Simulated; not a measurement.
**Geometry relaxation, with input and output: NbAs2 (part 2 of 3)**

The same run, continued: NbAs2 (slab, 12 atoms in the cell); DFT PBEsol, scalar-relativistic, plane waves, PAW, no spin polarisation; cutoff 420 eV, 9×6×1 k-mesh, Gaussian smearing of 0.1 eV. The structure derives from an entry of the Crystallography Open Database. The input holds or restrains some coordinates. It belongs to a series of runs on one base structure; here: clean slab, lower half held.

Geometry of the input (Å; fractional positions):
```
3.3614  0.0000  0.0000
-1.6807  4.6666  0.0000
0.0000  0.0000  28.6760
As 0.3339  0.6679  0.2964
As 0.0747  0.1494  0.3098
Nb 0.4855  0.9710  0.3750
As 0.7696  0.5392  0.3956
As 0.0476  0.0953  0.4468
Nb 0.3317  0.6634  0.4674
As 0.7425  0.4851  0.5326
As 0.4833  0.9666  0.5460
Nb 0.8941  0.7882  0.6112
As 0.1782  0.3564  0.6318
As 0.4562  0.9125  0.6829
Nb 0.7403  0.4806  0.7036
```

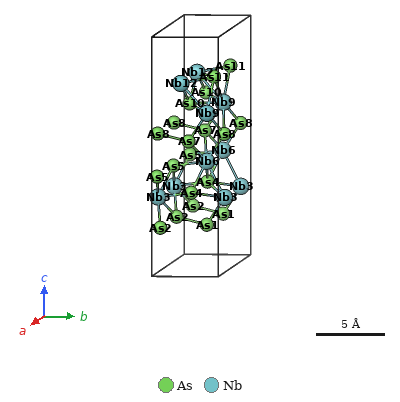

**Figure 1.** The geometry at step 7 of the log (ball-and-stick view of the 2 × 1 repeat of the cell, with the vacuum cut short, seen slightly off an axis; atoms are numbered from 1 in the order of the input).

The program's output, continued:
```
relax step   1: F+E_penalty+E_count = -56488.84325488 eV  Δ(F+E_penalty+E_count) = +0.000e0 eV  max|allowed force component| = 1.451e0 eV/Å  Δτ_max = 0.0000 Å  (7 SCF iters, dr2 threshold 2.25e-5 eV, accepted)
Initial density: handed on by an earlier stage of this run
Initial wavefunctions: those handed on with the density
iter 1 solved again at ethr=2.63e-4 eV; its pass at ethr=3.10e-3 eV (dr2=4.53e-1 eV) is discarded
SCF iter   1: F=—  HF=-56489.048754 eV  |F-HF|=—  |Δ(HF+E_count)|=         —  Δρ=7.90e-3  dr2=5.33e-1  ethr=2.63e-4  p=0.193 e·Å  D=7.76e-2 V/Å  ΔV_dip=-2.22 eV  dr2_dipole=1.19e-1  V_vac-E_F(+/−)=3.22/5.45 eV  ⟨swp⟩=1.5  Hψ=9099  notcnv=0  defer=255
efield: sawtooth ramp at fractional position 0.9800 (handed on by an earlier solve), width 0.0400; the density the first Hamiltonian is built on has a dipole p = 0.193 e·Å; the dipole correction subtracts the counter field D = 7.76e-2 V/Å, which shifts the + side's vacuum level by -2.22 eV against the − side's; the planar-averaged density in the ramp window peaks in size at 7.6e-7 e/Å³
eigensolver tolerance schedule calibrated: the retry pair's looser diagonalisation under-reported the residual by θ = 0.15 (0.14/decade); ethr = c·dr2/N_el runs at the constant in force after the calibration composes with the one it found (an armed cap, an earlier calibration), c = 5.1e-2
preconditioner: auto → LDOS  [metal: Δε(μ)=0.054 eV  Ē_g=7.343 eV  σ=0.100 eV  W_gap=0.30  n_scr=98 (ndim 8)  ℏωp=13.6 eV  f_vac=0.489  D(μ)=6.39/eV (n_scr^D=28)  β→1.0]
SCF iter   2: F=—  HF=-56489.013938 eV  |F-HF|=—  |Δ(HF+E_count)|=   3.48e-2  Δρ=3.56e-3  dr2=1.37e-1  ethr=1.57e-4  p=0.196 e·Å  D=7.90e-2 V/Å  ΔV_dip=-2.26 eV  dr2_dipole=3.22e-2  V_vac-E_F(+/−)=3.15/5.41 eV  ⟨swp⟩=2.7  Hψ=5263  notcnv=0  defer=255
SCF iter   3: F=—  HF=-56489.001165 eV  |F-HF|=—  |Δ(HF+E_count)|=   1.28e-2  Δρ=1.20e-3  dr2=1.48e-2  ethr=4.03e-5  p=0.191 e·Å  D=7.69e-2 V/Å  ΔV_dip=-2.21 eV  dr2_dipole=1.97e-4  V_vac-E_F(+/−)=3.22/5.43 eV  ⟨swp⟩=2.6  Hψ=5676  notcnv=0  defer=285
SCF iter   4: F=—  HF=-56488.998794 eV  |F-HF|=—  |Δ(HF+E_count)|=   2.37e-3  Δρ=3.36e-4  dr2=1.05e-3  ethr=4.35e-6  p=0.192 e·Å  D=7.72e-2 V/Å  ΔV_dip=-2.21 eV  dr2_dipole=5.96e-5  V_vac-E_F(+/−)=3.21/5.43 eV  ⟨swp⟩=3.0  Hψ=5702  notcnv=0  defer=280
SCF iter   5: F=—  HF=-56488.998901 eV  |F-HF|=—  |Δ(HF+E_count)|=   1.07e-4  Δρ=1.49e-4  dr2=2.25e-4  ethr=3.08e-7  p=0.191 e·Å  D=7.69e-2 V/Å  ΔV_dip=-2.20 eV  dr2_dipole=7.42e-5  V_vac-E_F(+/−)=3.22/5.43 eV  ⟨swp⟩=3.0  Hψ=4609  notcnv=0  defer=280
SCF iter   6: F=-56488.998873 eV  HF=-56488.998902 eV  |F-HF|=2.91e-5  |Δ(HF+E_count)|=   1.14e-6  Δρ=3.39e-5  dr2=2.48e-5  ethr=2.95e-8  p=0.191 e·Å  D=7.68e-2 V/Å  ΔV_dip=-2.20 eV  dr2_dipole=1.14e-5  V_vac-E_F(+/−)=3.23/5.43 eV  ⟨swp⟩=20.9  Hψ=30463  notcnv=0
SCF 2 converged in 6 iterations: F = -56488.998873 eV  dr2 = 2.48e-5
relax step   2: F+E_penalty+E_count = -56488.99887332 eV  Δ(F+E_penalty+E_count) = -1.556e-1 eV  max|allowed force component| = 7.005e-1 eV/Å  Δτ_max = 0.1959 Å  (6 SCF iters, dr2 threshold 1.00e-4 eV, accepted)
[... from here on the SCF iterations and repeated set-up lines of each step are left out, up to the last step ...]
SCF 3 converged in 6 iterations: F = -56489.087598 eV  dr2 = 1.79e-5
relax step   3: F+E_penalty+E_count = -56489.08759777 eV  Δ(F+E_penalty+E_count) = -8.872e-2 eV  max|allowed force component| = 3.532e-1 eV/Å  Δτ_max = 0.1375 Å  (6 SCF iters, dr2 threshold 3.07e-5 eV, accepted)
SCF 4 converged in 6 iterations: F = -56489.105676 eV  dr2 = 4.99e-6
relax step   4: F+E_penalty+E_count = -56489.10567625 eV  Δ(F+E_penalty+E_count) = -1.808e-2 eV  max|allowed force component| = 2.383e-1 eV/Å  Δτ_max = 0.2000 Å  (6 SCF iters, dr2 threshold 2.91e-5 eV, accepted)
SCF 5 converged in 7 iterations: F = -56489.136097 eV  dr2 = 6.36e-6
relax step   5: F+E_penalty+E_count = -56489.13609722 eV  Δ(F+E_penalty+E_count) = -3.042e-2 eV  max|allowed force component| = 2.657e-1 eV/Å  Δτ_max = 0.1427 Å  (7 SCF iters, dr2 threshold 1.44e-5 eV, accepted)
SCF 6 converged in 6 iterations: F = -56489.192492 eV  dr2 = 2.52e-5
relax step   6: F+E_penalty+E_count = -56489.19249154 eV  Δ(F+E_penalty+E_count) = -5.639e-2 eV  max|allowed force component| = 6.578e-1 eV/Å  Δτ_max = 0.1925 Å  (6 SCF iters, dr2 threshold 3.21e-5 eV, accepted)
SCF 7 converged in 6 iterations: F = -56489.304284 eV  dr2 = 2.38e-5
relax step   7: F+E_penalty+E_count = -56489.30428408 eV  Δ(F+E_penalty+E_count) = -1.118e-1 eV  max|allowed force component| = 8.124e-1 eV/Å  Δτ_max = 0.1960 Å  (6 SCF iters, dr2 threshold 1.00e-4 eV, accepted)
SCF 8 converged in 5 iterations: F = -56489.421095 eV  dr2 = 4.47e-5
relax step   8: F+E_penalty+E_count = -56489.42109517 eV  Δ(F+E_penalty+E_count) = -1.168e-1 eV  max|allowed force component| = 5.951e-1 eV/Å  Δτ_max = 0.1980 Å  (5 SCF iters, dr2 threshold 1.00e-4 eV, accepted)
SCF 9 converged in 5 iterations: F = -56489.495864 eV  dr2 = 6.36e-5
relax step   9: F+E_penalty+E_count = -56489.49586418 eV  Δ(F+E_penalty+E_count) = -7.477e-2 eV  max|allowed force component| = 2.309e-1 eV/Å  Δτ_max = 0.1947 Å  (5 SCF iters, dr2 threshold 1.00e-4 eV, accepted)
SCF 10 converged in 7 iterations: F = -56489.528315 eV  dr2 = 1.49e-6
relax step  10: F+E_penalty+E_count = -56489.52831475 eV  Δ(F+E_penalty+E_count) = -3.245e-2 eV  max|allowed force component| = 2.307e-1 eV/Å  Δτ_max = 0.2000 Å  (7 SCF iters, dr2 threshold 8.02e-6 eV, accepted)
SCF 11 converged in 5 iterations: F = -56489.530911 eV  dr2 = 4.29e-6
relax step  11: F+E_penalty+E_count = -56489.53091102 eV  Δ(F+E_penalty+E_count) = -2.596e-3 eV  max|allowed force component| = 1.031e-1 eV/Å  Δτ_max = 0.0320 Å  (5 SCF iters, dr2 threshold 8.01e-6 eV, accepted)
SCF 12 converged in 5 iterations: F = -56489.532208 eV  dr2 = 6.19e-7
relax step  12: F+E_penalty+E_count = -56489.53220805 eV  Δ(F+E_penalty+E_count) = -1.297e-3 eV  max|allowed force component| = 1.445e-2 eV/Å  Δτ_max = 0.0123 Å  (5 SCF iters, dr2 threshold 2.12e-6 eV, accepted)
iter 1 solved again at ethr=3.60e-10 eV; its pass at ethr=3.10e-3 eV (dr2=6.19e-7 eV) is discarded
SCF iter   1: F=—  HF=-56489.532174 eV  |F-HF|=—  |Δ(HF+E_count)|=         —  Δρ=5.72e-6  dr2=6.16e-7  ethr=3.60e-10  p=0.121 e·Å  D=4.86e-2 V/Å  ΔV_dip=-1.39 eV  dr2_dipole=1.22e-7  V_vac-E_F(+/−)=4.04/5.43 eV  ⟨swp⟩=1.0  Hψ=6944  notcnv=0
efield: sawtooth ramp at fractional position 0.9800 (handed on by an earlier solve), width 0.0400; the density the first Hamiltonian is built on has a dipole p = 0.121 e·Å; the dipole correction subtracts the counter field D = 4.86e-2 V/Å, which shifts the + side's vacuum level by -1.39 eV against the − side's; the planar-averaged density in the ramp window peaks in size at 3.9e-7 e/Å³
preconditioner: auto → LDOS  [metal: Δε(μ)=0.080 eV  Ē_g=7.440 eV  σ=0.100 eV  W_gap=0.38  n_scr=98 (ndim 8)  ℏωp=13.6 eV  f_vac=0.494  D(μ)=6.06/eV (n_scr^D=28)  β→1.0]
SCF iter   2: F=—  HF=-56489.532209 eV  |F-HF|=—  |Δ(HF+E_count)|=   3.47e-5  Δρ=4.47e-6  dr2=2.62e-7  ethr=3.58e-10  p=0.121 e·Å  D=4.85e-2 V/Å  ΔV_dip=-1.39 eV  dr2_dipole=8.71e-9  V_vac-E_F(+/−)=4.04/5.43 eV  ⟨swp⟩=2.0  Hψ=3663  notcnv=0
SCF iter   3: F=-56489.532209 eV  HF=-56489.532209 eV  |F-HF|=4.93e-8  |Δ(HF+E_count)|=   3.01e-8  Δρ=1.77e-6  dr2=6.68e-8  ethr=5.81e-11  p=0.121 e·Å  D=4.85e-2 V/Å  ΔV_dip=-1.39 eV  dr2_dipole=1.32e-8  V_vac-E_F(+/−)=4.04/5.43 eV  ⟨swp⟩=10.1  Hψ=21212  notcnv=0
SCF 13 converged in 3 iterations: F = -56489.532209 eV  dr2 = 6.68e-8
relax step  13: F+E_penalty+E_count = -56489.53220859 eV  Δ(F+E_penalty+E_count) = -5.442e-7 eV  max|allowed force component| = 1.451e-2 eV/Å  Δτ_max = 0.0000 Å  (3 SCF iters, accepted)
WARN: The input density's exchange-correlation potential varies sharply where the density is thin. Do not read a vacuum level from v_tot or v_xc, or from such a field of the output density. On a cell that repeats whose density bears no net charge and no dipole along the vacuum's axis use v_es (v_loc + v_h of the components); under efield.dipole_correction with no amplitude use v_es + v_field, which holds any external_charges[].barrier, or the levels of the report's work_function block, which leave it out; under a non-zero efield.amplitude the vacuum is tilted and has no level; on a cell that repeats and bears such a dipole with no correction it is tilted too, and efield.dipole_correction with no amplitude gives each side of its ramp a level where efield: is served; in a cell that repeats whose density bears a net charge (total_charge, or a fill off its count) it is curved and has none; of a slab under crystal.periodic whose density bears no net charge use v_es, which has a level on each side, short of where the two are joined; of another it falls or rises all the way out and has none; of a slab beside external_charges read slab_vacuum_level instead, which it has where they leave it neutral. The grid or the basis barely resolves most such structure, and the values can differ between equally converged runs; as a rule a tighter scf.convergence.dr2_threshold does not remove it. Where the density itself ripples (under the LDA too) a higher basis.ecutwfc lessens it. The files hold the spikes' plane waves up to the density's cutoff. Files: v_tot and the like, and their columns of v_z.tsv (output.write_potential); v_xc and the like, and their columns of v_comp_z.tsv (output.write_potential_components); where files of the output density stand in their place, no point of their own thin density is over the threshold below, and this is of outcome.potential() and, of a run that writes arrays (npy), the arrays of these names. Measured: with its Gaussian average of σ = 0.25 Å subtracted twice, the exchange-correlation potential is over 0.1 eV at 2 of the grid points where the equally averaged density (valence and model cores) is under 1e-3 e/Å³, and 0.114 eV at the most among them, at an averaged density of 6.1e-8 e/Å³. See output.write_potential in the manual, Limitations
SCF converged after 3 iterations
Free energy (F): -56489.532209 eV
Harris-Foulkes:  -56489.532209 eV  (|F-HF|=4.93e-8)
Internal energy: -56489.501902 eV  (E = F + TS)
E sigma→0 (E₀):  -56489.517055 eV
Entropy (-TS):   -0.030307 eV (-2.526 meV/atom)
Fermi energy:    4.569561 eV
Dipole field:    D = 0.048651 V/Å  (p = 0.120940 e·Å, saw-weighted, corrected)
Work function:   Φ+ = 4.0345 eV   Φ− = 5.4297 eV
Levels:          The Fermi level and band energies are counted from a zero that moves with the ramp; work functions are not
--- Per-component energies (eV) ---
  E_band       = -3533.553205
  E_kinetic    = 2409.212808
  E_local      = -252793.089734  (includes V_loc(G=0)·N_el)
  E_nonlocal   = -4857.889793
  E_hartree    = 125892.488079
  E_xc         = -1331.011299
  E_vxc        = -1488.821534  (∫ρ·V_xc dr)
  E_paw        = -26416.905529  (= ΣΔE_a)
  E_vpaw       = 1411.150031  (= ΣTr[D̂ρ^β])
  E_aug_tail   = 0.000086  (compensation charges beyond the density's cutoff)
  E_efield     = 0.002942  (sawtooth field / dipole correction)
  E_vefield    = 0.906951  (∫n·V_field dr)
  E_ewald      = 100599.204274
  E_core_change = 8.486265  (= ΣΔE_core)
  E_smearing   = -0.030307  (= −TS)
  E_closure    = -0.000000  (closes the sum)
  Σ components = -56489.532209   (vs F -56489.532209, Δ=0.00e0)
--- Forces (eV/Å), atoms counted from 1 ---
  atom   1  As     0.00128129     1.31828978    -0.66569221
  atom   2  As     0.01181919    -1.14632941     0.60921605
  atom   3  Nb    -0.00277716    -0.00018466    -0.01559144
  atom   4  As    -0.01197175    -0.23270548    -0.17066845
  atom   5  As     0.01361026     0.11918050     0.01357783
  atom   6  Nb    -0.01130919    -0.06266364     0.24015940
  atom   7  As    -0.00076794    -0.00213623    -0.01165184
  atom   8  As    -0.00201925     0.00574729     0.00372451
  atom   9  Nb     0.00441762     0.00726275    -0.00347125
  atom  10  As    -0.00033018    -0.01450829     0.00464335
  atom  11  As     0.00168992    -0.00171757     0.00434619
  atom  12  Nb    -0.00364333     0.00975017    -0.00864318
  max |Σ_I F_I| component: 5.10e-5 eV/Å
--- Band table (eV; the first three rows and the last of 28) ---
  k-point 0: bands = ["-50.5216", "-50.4436", "-50.1866", "-50.0108", "-31.3234", "-31.3172", "-31.3048", "-31.2900", "-31.2615", "-31.2608", "-31.2553", "-31.2423", "-31.1947", "-31.1863", "-31.1551", "-31.1511", "-31.1056", "-31.0693", "-31.0660", "-31.0601", "-31.0538", "-31.0072", "-30.9679", "-30.9675", "-30.9125", "-30.8911", "-30.7638", "-30.7453", "-30.7422", "-30.7374", "-30.7368", "-30.7117", "-30.7102", "-30.7001", "-30.6929", "-30.6903", "-30.6599", "-30.6562", "-30.6459", "-30.6250", "-30.6167", "-30.6103", "-30.6075", "-30.5925", "-26.7885", "-26.7415", "-26.6101", "-26.5467", "-26.4543", "-26.4526", "-26.4314", "-26.3692", "-26.2222", "-26.1680", "-26.0880", "-26.0437", "-9.6144", "-8.6084", "-8.0371", "-7.4748", "-6.3002", "-5.3828", "-4.2441", "-3.2406", "-1.4510", "-0.7240", "-0.5627", "-0.0126", "0.3518", "0.6007", "1.3935", "1.5391", "1.8657", "2.1127", "2.2837", "2.5900", "2.6962", "2.9208", "2.9337", "3.0809", "3.3979", "3.5167", "3.8563", "3.9443", "4.4365", "4.4422", "4.8005", "5.2322", "5.8018", "5.8196", "6.3742", "6.5068", "6.8386", "6.9156", "7.3628", "7.4594", "7.6038", "8.0131", "8.2897", "8.3064", "8.5099", "8.6079", "8.9760", "9.1872"]
```

A run of the PBEsol relaxation behind this (12 atoms in its input) took 3.1 min of wall time on 4 threads of AMD EPYC 9R45 (Zen 5), with a peak memory of 2 GiB. Launch command: `dft run input.yaml --threads 4 --pin off --max-ram 10240MiB --backend cpu --events-out ev --progress --plain --runs-dir out`. The host was shared with other jobs. The program was a development build.
